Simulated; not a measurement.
ZrS (space group Fm-3m, No. 225): coordinates from a relaxation at a target pressure of 3 GPa with DFT r2SCAN, scalar-relativistic, plane waves, PAW.

```
Zr S
1.0
     5.18906    0.00000    0.00000
     0.00000    5.18906    0.00000
     0.00000    0.00000    5.18906
Zr S
4 4
Cartesian
  0.0000 0.0000 0.0000
  0.0000 2.5945 2.5945
  2.5945 0.0000 2.5945
  2.5945 2.5945 0.0000
  2.5945 0.0000 0.0000
  2.5945 2.5945 2.5945
  0.0000 0.0000 2.5945
  0.0000 2.5945 0.0000
```

Describe how the polyhedra about Zr are linked (bonds: S–Zr below 2.9 Å).

Zr: ZrS6 octahedron, sharing corners with six neighbours and edges with twelve neighbours.

They form a three-dimensional framework of corner- and edge-sharing octahedra.

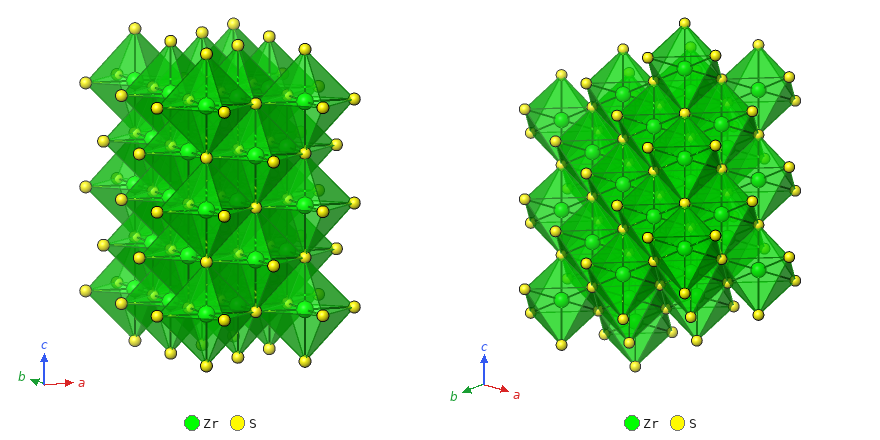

Polyhedra are drawn about Zr (bonds: S–Zr below 2.9 Å); other atoms are plain spheres. Two views of the same piece.

The run behind this (2 atoms in its input) needed 24 s of wall time on one thread (processor not recorded). The program was a development build.
